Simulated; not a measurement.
# BN: single-point calculation (part 2 of 2)

The same run, continued: BN (slab, 36 atoms in the cell); DFT PBE+D3(BJ), scalar-relativistic, plane waves, PAW, no spin polarisation; cutoff 420 eV, 3×3×1 k-mesh, Gaussian smearing of 0.05 eV. The structure derives from an entry of the Crystallography Open Database. It belongs to a series of runs on one base structure; here: the slab at its places in the relaxed adsorbed structure.

## Output, continued
```
  k-point 0: bands = ["-20.4423", "-20.3053", "-18.4960", "-18.4923", "-18.4918", "-18.4889", "-18.4884", "-18.4618", "-18.3963", "-18.3933", "-18.3929", "-18.3905", "-18.3902", "-18.3429", "-16.7317", "-16.7199", "-16.7198", "-16.6987", "-10.6553", "-10.6553", "-10.5802", "-10.5802", "-9.8856", "-9.8855", "-9.8830", "-9.8829", "-9.6233", "-9.6232", "-9.6226", "-9.6065", "-9.6020", "-9.6019", "-9.5824", "-9.5822", "-9.5821", "-9.5682", "-9.5520", "-9.5518", "-8.4492", "-7.4478", "-6.3350", "-6.3286", "-6.3283", "-6.3160", "-6.3075", "-6.3075", "-6.2968", "-6.2952", "-6.2951", "-6.2876", "-6.2592", "-6.2587", "-5.7253", "-5.7240", "-5.7233", "-5.7196", "-5.7187", "-5.6843", "-4.9057", "-4.9014", "-4.9012", "-4.8977", "-4.8975", "-4.8752", "-4.0684", "-4.0684", "-4.0518", "-4.0515", "-2.7564", "-2.7512", "-2.7507", "-2.7385", "1.9760", "1.9776", "1.9835", "1.9839", "2.0732", "2.5583", "3.2269", "4.0228", "4.1530", "4.1558", "4.1584", "4.1690", "4.1709", "4.1756", "4.2770", "4.5116", "4.5354", "4.5383", "4.5445", "4.5496", "4.5509", "5.3507", "5.3556", "5.3558", "5.3576", "5.3576", "5.3610", "5.6829", "6.0354", "6.2199", "6.2262", "6.2266", "6.2290", "6.2296", "6.2298", "6.7126"]
  k-point 1: bands = ["-20.2044", "-20.0711", "-19.5151", "-19.3940", "-18.8756", "-18.8650", "-18.7668", "-18.7566", "-17.8094", "-17.7976", "-17.7328", "-17.7211", "-17.4945", "-17.4417", "-17.0766", "-17.0620", "-17.0342", "-17.0161", "-11.3474", "-11.3119", "-10.8808", "-10.8799", "-10.8431", "-10.8424", "-10.5339", "-10.5318", "-10.4975", "-10.4950", "-8.8468", "-8.8445", "-8.8155", "-8.8125", "-8.5058", "-8.5003", "-8.4833", "-8.4742", "-8.1252", "-7.2757", "-7.2725", "-7.2583", "-7.2410", "-7.2340", "-7.2157", "-7.1412", "-7.1060", "-6.8057", "-6.7759", "-6.5080", "-6.4966", "-6.4778", "-6.4660", "-6.2716", "-6.2621", "-6.2324", "-5.4490", "-5.4253", "-5.3977", "-5.3965", "-5.0246", "-5.0101", "-4.7073", "-4.6959", "-4.5094", "-4.4889", "-4.1982", "-4.0076", "-4.0013", "-3.6165", "-3.5097", "-3.4980", "-3.0598", "-3.0522", "2.1243", "2.1932", "2.1986", "2.4790", "2.5136", "2.5198", "2.7529", "2.9386", "3.0384", "3.0434", "3.4844", "3.4948", "3.6202", "3.6231", "4.0185", "4.4092", "4.6578", "4.7303", "4.7336", "4.7553", "4.7694", "4.7912", "5.2347", "5.2602", "5.5094", "5.5483", "5.9673", "5.9731", "5.9774", "5.9877", "5.9887", "6.4051", "6.4455", "6.7475", "6.7481", "6.7847"]
  k-point 2: bands = ["-20.2044", "-20.0711", "-19.5151", "-19.3940", "-18.8757", "-18.8650", "-18.7667", "-18.7566", "-17.8094", "-17.7976", "-17.7328", "-17.7211", "-17.4942", "-17.4420", "-17.0766", "-17.0621", "-17.0342", "-17.0161", "-11.3468", "-11.3125", "-10.8809", "-10.8803", "-10.8425", "-10.8423", "-10.5342", "-10.5321", "-10.4972", "-10.4948", "-8.8470", "-8.8446", "-8.8153", "-8.8124", "-8.5058", "-8.5004", "-8.4833", "-8.4742", "-8.1252", "-7.2760", "-7.2725", "-7.2583", "-7.2409", "-7.2339", "-7.2158", "-7.1413", "-7.1056", "-6.8057", "-6.7759", "-6.5078", "-6.4965", "-6.4778", "-6.4660", "-6.2717", "-6.2622", "-6.2325", "-5.4490", "-5.4253", "-5.3978", "-5.3964", "-5.0245", "-5.0100", "-4.7074", "-4.6962", "-4.5095", "-4.4891", "-4.1969", "-4.0074", "-4.0010", "-3.6182", "-3.5099", "-3.4984", "-3.0594", "-3.0519", "2.1308", "2.1928", "2.1942", "2.4792", "2.5168", "2.5213", "2.7468", "2.9385", "3.0373", "3.0392", "3.4876", "3.4970", "3.6202", "3.6231", "4.0184", "4.4092", "4.6578", "4.7300", "4.7335", "4.7553", "4.7701", "4.7913", "5.2336", "5.2601", "5.5094", "5.5485", "5.9670", "5.9732", "5.9775", "5.9880", "5.9887", "6.4051", "6.4463", "6.7475", "6.7480", "6.7851"]
  k-point 3: bands = ["-19.7488", "-19.7456", "-19.7273", "-19.6221", "-19.6196", "-19.5991", "-17.9380", "-17.9349", "-17.9173", "-17.8531", "-17.8505", "-17.8286", "-17.2077", "-17.2070", "-17.1894", "-17.1738", "-17.1735", "-17.1396", "-11.4869", "-11.4730", "-11.4693", "-11.4500", "-11.4391", "-11.4313", "-9.7825", "-9.7788", "-9.7774", "-9.7753", "-9.7727", "-9.7636", "-7.9935", "-7.9811", "-7.9791", "-7.9640", "-7.9525", "-7.9501", "-7.5468", "-7.5356", "-7.5348", "-7.5114", "-7.5080", "-7.5065", "-7.4891", "-7.4874", "-7.4786", "-6.5803", "-6.5795", "-6.5573", "-6.4144", "-6.4063", "-6.4053", "-6.3882", "-6.3861", "-6.3702", "-5.3855", "-5.3743", "-5.3677", "-5.3587", "-5.3531", "-5.3319", "-4.9105", "-4.9069", "-4.8886", "-4.1726", "-4.1692", "-4.1564", "-3.7086", "-3.7070", "-3.6865", "-3.2531", "-3.2512", "-3.2347", "1.8299", "1.8377", "1.8440", "2.3937", "2.4092", "2.4149", "3.2569", "3.2576", "3.2628", "3.6413", "3.6431", "3.6518", "3.6720", "3.6725", "3.6885", "3.8789", "3.8886", "3.8967", "4.4075", "4.4079", "4.4080", "5.1601", "5.1602", "5.1665", "5.3304", "5.3478", "5.3479", "6.3686", "6.3757", "6.3764", "6.6050", "6.6071", "6.6073", "7.0256", "7.0266", "7.0400"]
```

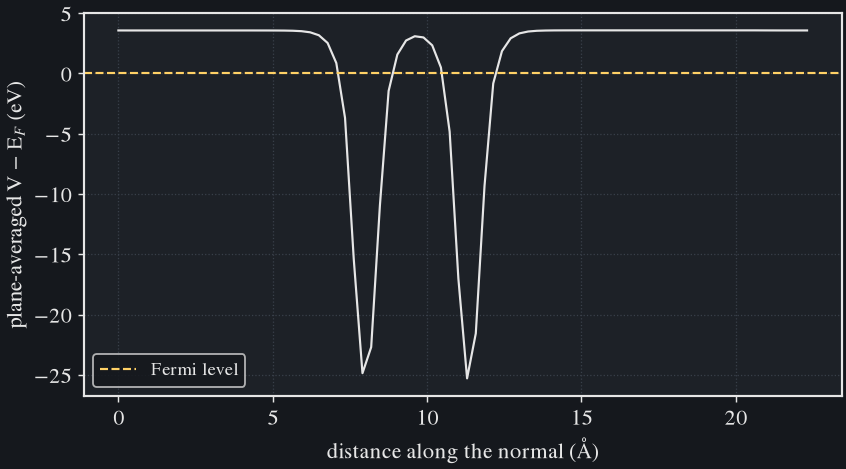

*Plane average of the electrostatic potential energy of an electron across the cell, from the Fermi level.*

The vacuum level lies 3.57 eV above the Fermi level.

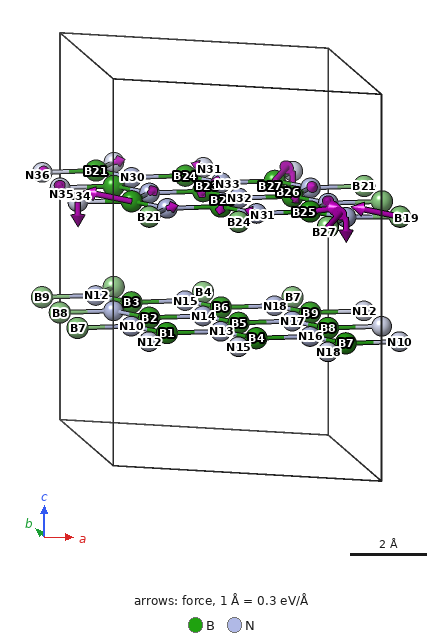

*Forces on the atoms as pink arrows (ball-and-stick view of the cell of the calculation, with the vacuum cut short, seen slightly off an axis; neighbours outside the cell are drawn fainter; atoms are numbered from 1 in the order of the input); the smallest are left out.*

The largest act on B19 (0.41 eV/Å); B25, B27 (0.40 eV/Å); N34 (0.21 eV/Å). The geometry is not a stationary point of this energy.

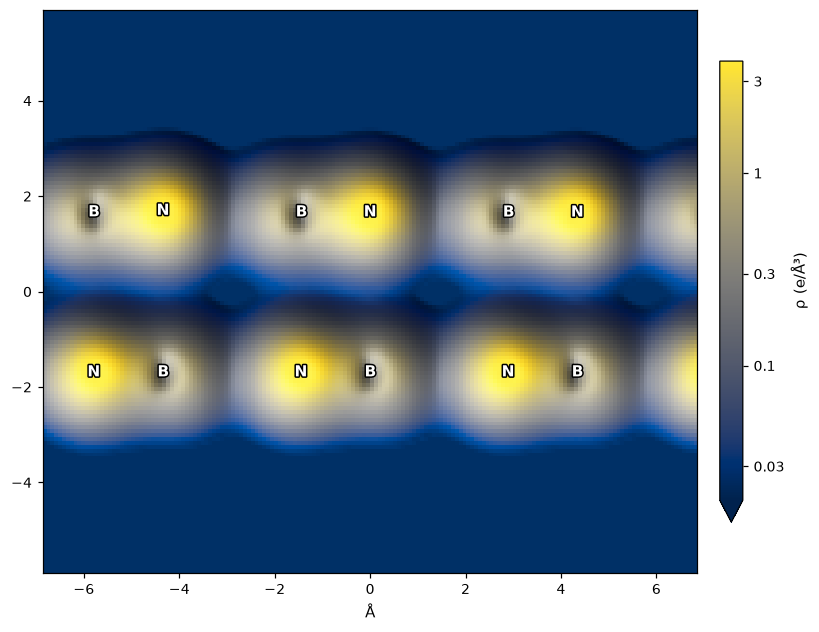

*Valence electron density on the (110) plane of the calculation cell, a cut from vacuum to vacuum.*

B–N (1.45 Å): ρ is about 1.8 e/Å³ halfway. The density dies away to nearly zero in the vacuum. The plotted fields are those of the smooth pseudo-waves, so they aren't physical inside the PAW spheres.

## Results in brief

```json
{"quantity": "outcome", "value": "converged"}
{"quantity": "electrons treated", "value": "144"}
{"quantity": "free energy", "value": "−9767.3018 eV"}
{"quantity": "vacuum level above the Fermi level, top face", "value": "3.57 eV"}
{"quantity": "vacuum level above the Fermi level, bottom face", "value": "3.56 eV"}
{"quantity": "Fermi energy", "value": "−0.454 eV"}
{"quantity": "gap on the k-point mesh", "value": "4.57 eV"}
{"quantity": "vacuum level above the Fermi level (upper face)", "value": "3.57 eV"}
{"quantity": "largest force (length of the vector)", "value": "0.412 eV/Å"}
{"quantity": "wall time", "value": "5.8 s (CPU time 20 s)"}
{"quantity": "peak memory", "value": "2.3 GiB"}
```

Hardware: 4 threads of AMD EPYC 9R45 (Zen 5). The host was shared, and the program was a development build.
